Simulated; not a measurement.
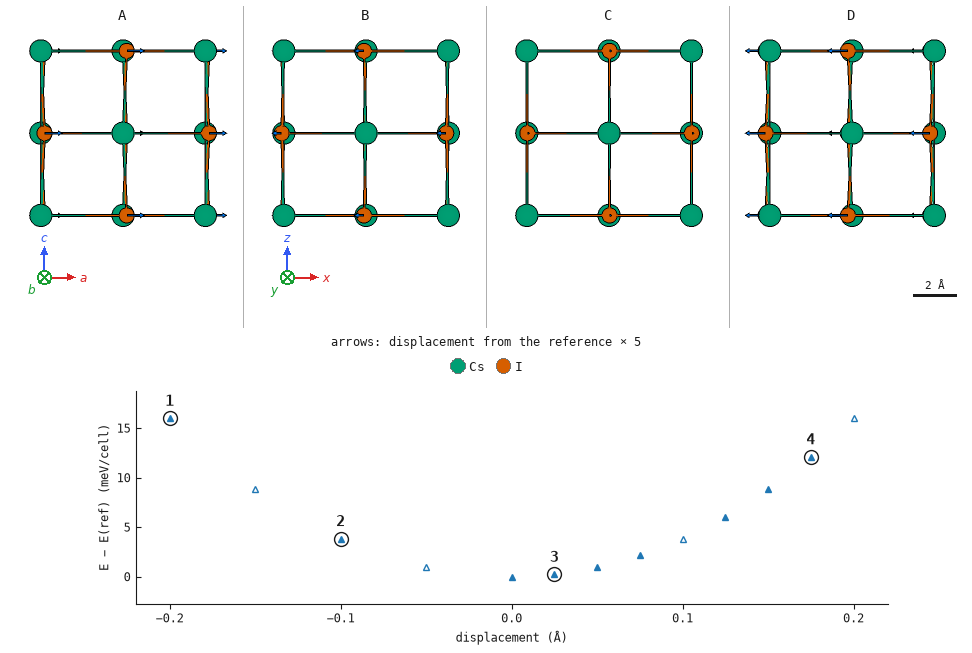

A scan of solid CsI (Fm-3m): the whole I sublattice is shifted rigidly, along Cartesian [1 0 0], all else fixed. The frames are shuffled; the numbered points of the plot belong to them. Hollow markers are points alike by symmetry, not computed again. A ball-and-stick model of the conventional cell (4 times the calculation's cell), seen along the b axis. Blue arrows: displacements from the reference. Lengths and directions refer to the drawn axes.

The calculation used DFT PBE, scalar-relativistic, plane waves, PAW. Set-up: plane-wave cutoff 420 eV; k-point mesh 6 × 6 × 6; occupations gaussian; smearing width 0.05 eV; no spin polarisation. Energies (free energies at the smearing named) are counted from the cell as listed in its source, which wasn't relaxed.

Q: Which frame belongs to which numbered point?

A: Point 1 is frame D (the displacement −0.20 Å, 16.0 meV/cell); 2 is frame B (the displacement −0.10 Å, 3.9 meV/cell); 3 is frame C (the displacement 0.025 Å, 0.2 meV/cell); 4 is frame A (the displacement 0.175 Å, 12.1 meV/cell). Of the computed points the lowest is at the displacement 0.00 Å, 0.0 meV/cell. At the ends of the scan the energy is 16.0 meV/cell (−0.20 Å) and 16.0 meV/cell (0.20 Å). A fit over the points gives a curvature at zero of about 0.76 eV/Å² per cell. The well is symmetric. At the highest point the shortest interatomic distance is 3.71 Å, against 3.90 Å in the reference. The distortion takes the space group from Fm-3m to I4mm.

Timing: 8 of the runs behind this (PBE single point; inputs of 2 atoms) took 2.5 to 6.3 s of wall time each (median 6.3 s), on one thread (processor not recorded). Launch command: `dft run input.yaml --threads 1 --pin off --max-ram 1228MiB --backend cpu --events-out ev --progress --plain --runs-dir out`. The program was a development build.
